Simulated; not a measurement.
Input

```
crystal:
  lattice:
    - [-3.655, 3.655, 2.822]
    - [3.655, -3.655, 2.822]
    - [3.655, 3.655, -2.822]
  atoms:
    - { symbol: Pb, position: [0.667, 0.167, 0.834] }
    - { symbol: Pb, position: [0.167, 0.333, 0.5] }
    - { symbol: Pb, position: [0.333, 0.833, 0.166] }
    - { symbol: Pb, position: [0.833, 0.667, 0.5] }
    - { symbol: Au, position: [0.25, 0.25, 0.0] }
    - { symbol: Au, position: [0.75, 0.75, 0.0] }
basis:
  ecutwfc: 420
kpoints:
  mp_grid: { grid: [8, 8, 8] }
hamiltonian:
  xc: pbe
scf:
  occupations: { method: gaussian, width: 0.1 }
output:
  forces: true
  stress: true
  eigenvalues: true
  write_density: true
  write_potential: true
  elf: true
  volumetric_format: npy
relax:
  adjacent_minimum: "off"
  f_tol: 0.005
  max_steps: 80
  cell: { stress_tol: 0.05 }
```

Launched as:

```sh
dft run input.yaml --threads 2 --pin off --max-ram 5120MiB --backend cpu --events-out ev --progress --plain --runs-dir out
```

Below, planes, directions and counts refer to the conventional cell (a = 7.48 Å, b = 7.48 Å, c = 5.79 Å, α = 90.00°, β = 90.00°, γ = 90.00°).

The fields are those of the relaxed geometry.

Space group I4/mcm.

Method: DFT PBE, scalar-relativistic, plane waves, PAW.

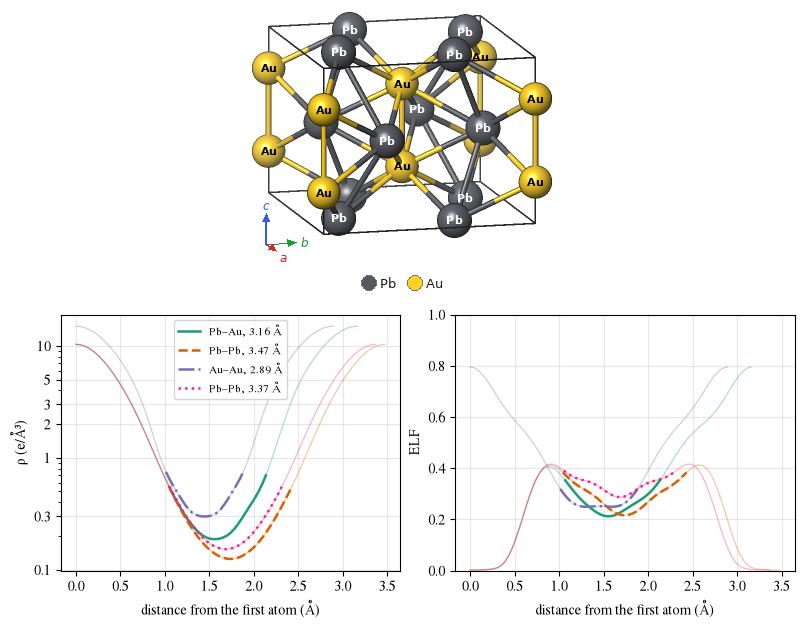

Pb2Au. Valence charge density (pseudo) and electron localisation function along straight lines between neighbouring atoms. Thin, pale parts lie inside the atomic spheres. The structure is drawn too.

Core electrons are frozen (PAW), and the valence fields are smoothed inside the atomic spheres.

> What can be read from the curves?

Pb–Au (3.16 Å): the density is about 0.19 e/Å³ at the midpoint; the ELF is about 0.20 at the midpoint; no localised pair shows between them.
Pb–Pb (3.47 Å): ρ is about 0.12 e/Å³ halfway; the ELF is about 0.20 at the midpoint (no shared electron pair shows on this line).
Au–Au (2.89 Å): the density is about 0.3 e/Å³ at the midpoint; the ELF is about 0.25 at the midpoint: no localised pair shows between them.
Pb–Pb (3.37 Å): ρ is about 0.15 e/Å³ halfway; the ELF is about 0.30 at the midpoint: no shared electron pair shows on this line.

Time and hardware: the PBE cell relaxation behind this (6 atoms in its input) needed 30 s on 2 threads of AMD EPYC 9B45 (Zen 5), with a peak memory of 0.8 GiB. The host was shared, so the time is rough. The program was a development build.
